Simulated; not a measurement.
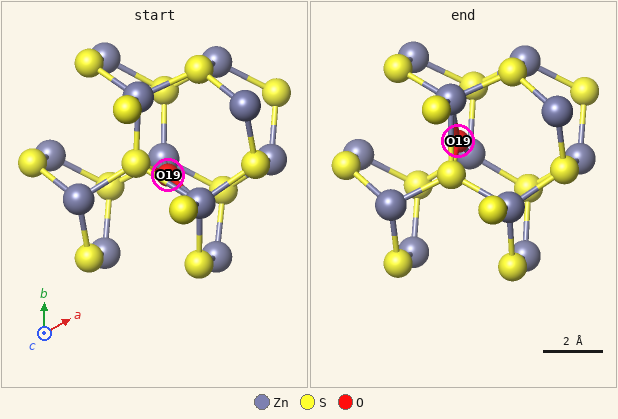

The two relaxed end points of a path for a defect cell of composition Zn9S9O (19 atoms in the cell). The picture is a ball-and-stick view of the atoms within 4.9 Å of the middle of the path, seen along the c axis. The moving atom is ringed, with any periodic copies. Bonds to atoms that aren't drawn are left out.

Computed with DFT PBE, scalar-relativistic, plane waves, PAW.

The input:
```yaml
crystal:
  lattice:
    - [0.0, -6.6618213961, 0.0]
    - [5.7693065645, -3.3309106981, 0.0]
    - [0.0, -2.220607132, 9.4492875731]
  atoms:
    - { symbol: Zn, position: [0.6738150979, 0.6598985788, 0.998839055] }
    - { symbol: Zn, position: [0.3561122255, 0.3158227423, 0.9777275138] }
    - { symbol: Zn, position: [0.0027323098, 0.0011409152, 1.0003581043] }
    - { symbol: Zn, position: [0.43784865, 0.6749952696, 0.6765511145] }
    - { symbol: Zn, position: [0.1142541607, 0.3321924181, 0.6611675213] }
    - { symbol: Zn, position: [0.7769204452, -0.0029649674, 0.6666920885] }
    - { symbol: Zn, position: [0.2037631647, 0.7046157563, 0.3428116108] }
    - { symbol: Zn, position: [0.8459135671, 0.3529426435, 0.3488858181] }
    - { symbol: Zn, position: [0.5740364506, 0.9836115, 0.3286179974] }
    - { symbol: S, position: [0.5691881955, 0.6726189692, 0.2481551557] }
    - { symbol: S, position: [0.1906935634, 0.3718710745, 0.3154889405] }
    - { symbol: S, position: [0.9091658097, 0.0210494157, 0.2499547696] }
    - { symbol: S, position: [0.1383758968, 0.6723987991, 0.5899789666] }
    - { symbol: S, position: [0.790960151, 0.3385240077, 0.5956174697] }
    - { symbol: S, position: [0.4760589023, 0.995862205, 0.5823066126] }
    - { symbol: S, position: [0.361678382, 0.6637525319, 0.9237986337] }
    - { symbol: S, position: [0.0341456753, 0.3289213225, 0.9130333579] }
    - { symbol: S, position: [0.7149557939, -0.0184500098, 0.9106623559] }
    - { symbol: O, position: [0.3827117466, 0.2190786269, 0.174497797] }
basis:
  ecutwfc: 420
  xc_grid: 2
kpoints:
  mp_grid: { grid: [2, 2, 2], shift: [0.0, 0.0, 0.0] }
hamiltonian:
  xc: pbe
scf:
  occupations: { method: gaussian, width: 0.02 }
output:
  forces: true
neb:
  images: 3
  f_tol: 0.05
  max_iterations: 70
  order_check: false
  final_atoms:
    - { symbol: Zn, position: [0.6705398917, 0.6655257515, 1.0003581043] }
    - { symbol: Zn, position: [0.3386016345, 0.3508439244, 0.9777275138] }
    - { symbol: Zn, position: [0.0003803434, 0.0067680878, 0.998839055] }
    - { symbol: Zn, position: [0.4406221445, 0.6696316341, 0.6666920885] }
    - { symbol: Zn, position: [0.1131132455, 0.3344742485, 0.6611675213] }
    - { symbol: Zn, position: [0.7795105863, -0.008328603, 0.6765511145] }
    - { symbol: Zn, position: [0.2243146173, 0.6830551667, 0.3286179974] }
    - { symbol: Zn, position: [0.8655228773, 0.3137240232, 0.3488858181] }
    - { symbol: Zn, position: [0.5750455877, 0.9620509104, 0.3428116108] }
    - { symbol: S, position: [0.5968818921, 0.645617251, 0.2499547696] }
    - { symbol: S, position: [0.2292313045, 0.2947955922, 0.3154889405] }
    - { symbol: S, position: [0.9084738314, -0.0059523025, 0.2481551557] }
    - { symbol: S, position: [0.1385877739, 0.6708044617, 0.5823066126] }
    - { symbol: S, position: [0.7961508253, 0.328142659, 0.5956174697] }
    - { symbol: S, position: [0.4774413625, 0.9942678676, 0.5899789666] }
    - { symbol: S, position: [0.3631724507, 0.6851166765, 0.9106623559] }
    - { symbol: S, position: [0.0297336646, 0.3377453441, 0.9130333579] }
    - { symbol: S, position: [0.6920975806, 0.0029141348, 0.9237986337] }
    - { symbol: O, position: [0.2684570401, 0.4475880398, 0.174497797] }
```

Run as
```bash
dft run input.yaml --threads 4 --pin off --max-ram 8192MiB --backend cpu --events-out ev --progress --plain --runs-dir out
```

What barrier does the band find between them, and by what path?

Answer. The barrier is about 0.111 eV in both directions, with image 2 at the top; the ends have the same energy. The O atom travels furthest, 1.32 Å from end to end, along [−1 2 0], on a path that bends up to 0.41 Å away from the straight line. At the highest image its nearest neighbour (S) is 1.61 Å away, against 1.66 Å at the start, and the surrounding atoms stand up to 0.19 Å off the mean of their end positions. The band is converged.

Energies of the converged images:

| image | path (Å) | E (eV) |
| --- | --- | --- |
| 0 | 0.00 | 0.000 |
| 1 | 0.56 | 0.041 |
| 2 | 1.13 | 0.111 |
| 3 | 1.69 | 0.041 |
| 4 | 2.26 | 0.000 |

The geometry at the top of the path:

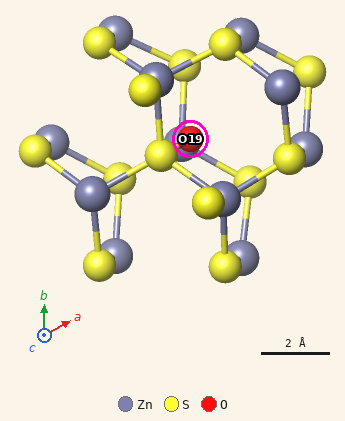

Limits of the set-up: the periodic images lie only 6.7 Å apart, so the values are limited by the cell's size.

The run took 3.1 min on 4 threads of Arm Neoverse V1 (shared host), peak memory 1.8 GiB.
